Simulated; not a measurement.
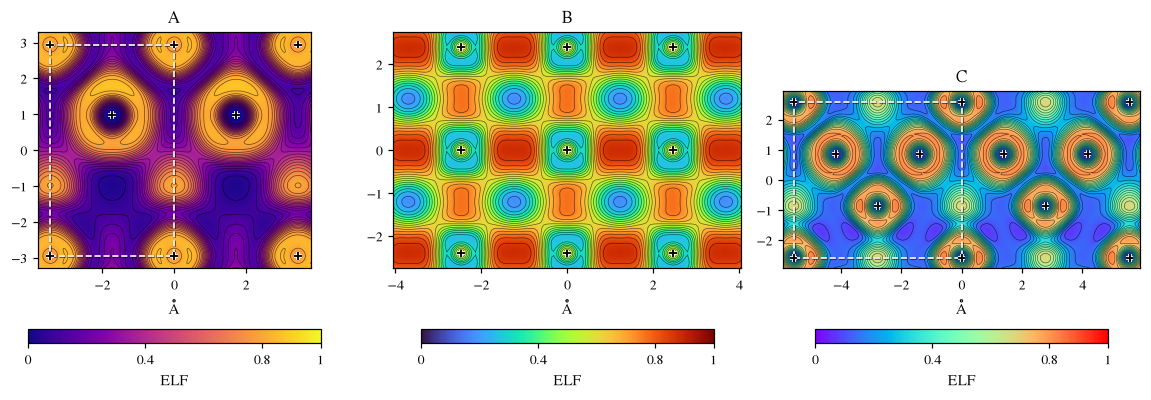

The electron localisation function of 3 systems, each on a plane through atoms (crosses mark nuclei in the plane).

Level of theory: DFT PBE, scalar-relativistic, plane waves, PAW.

System 1: NbN, the (110) plane of the conventional cell. Space group P6₃/mmc.

System 2: Si, the (110) plane of the conventional cell. Space group Cmmm; a structure from a database of computed crystals, not necessarily the ambient phase; changed on purpose from its base cell (strain -0.1125 x Voigt [0, 1, 0, 0, 0, 0], atoms carried along); computed pressure about 24 GPa in this cell.

```
CELL_PARAMETERS angstrom
2.62054 0.00000 0.00000
0.00000 4.02829 0.00000
0.00000 0.00000 2.46635
ATOMIC_POSITIONS crystal
Si 0.00000 0.00000 0.00000
Si 0.50000 0.50000 0.00000
```

System 3: HfS, the (110) plane of the conventional cell. Space group P-6m2; a cell that goes back to a database of computed crystals (as listed there, or changed since), not necessarily the ambient phase.

```xyz
2
Lattice="3.3986 0.0000 0.0000 -1.6993 2.9432 0.0000 0.0000 0.0000 3.4512" Properties=species:S:1:pos:R:3 pbc="T T T"
Hf    0.0000    0.0000    0.0000
S     1.6993    0.9811    1.7256
```

### Match each panel to its system.

Panel A is system 3, HfS: the plane holds Hf and S. Hf–S (2.61 Å): the ELF peaks at about 0.85 in the valence shell of S, 0.8 Å from its nucleus, and is about 0.30 at the midpoint (no localised pair shows between them). Panel B is system 2, Si: the plane holds Si. Si–Si (2.40 Å): the ELF peaks at about 0.75 between the atoms. Panel C is system 1, NbN: the plane holds Nb and N. Nb–N (2.21 Å): the ELF peaks at about 0.80 in the valence shell of N, 0.7 Å from its nucleus, and is about 0.20 at the midpoint (no shared electron pair shows on this line).

Wall-clock times: PBE single point (2 runs), 16 to 21 s each; PBE cell relaxation (4 atoms), 62 s. They ran on one thread of various Arm Neoverse and Intel Xeon processors. Launch command: `dft run input.yaml --threads 1 --pin off --max-ram 2560MiB --backend cpu --events-out ev --progress --plain --runs-dir out`. The times give a sense of scale, and aren't a controlled comparison. The hosts were shared, so the times are rough. The program was a development build.
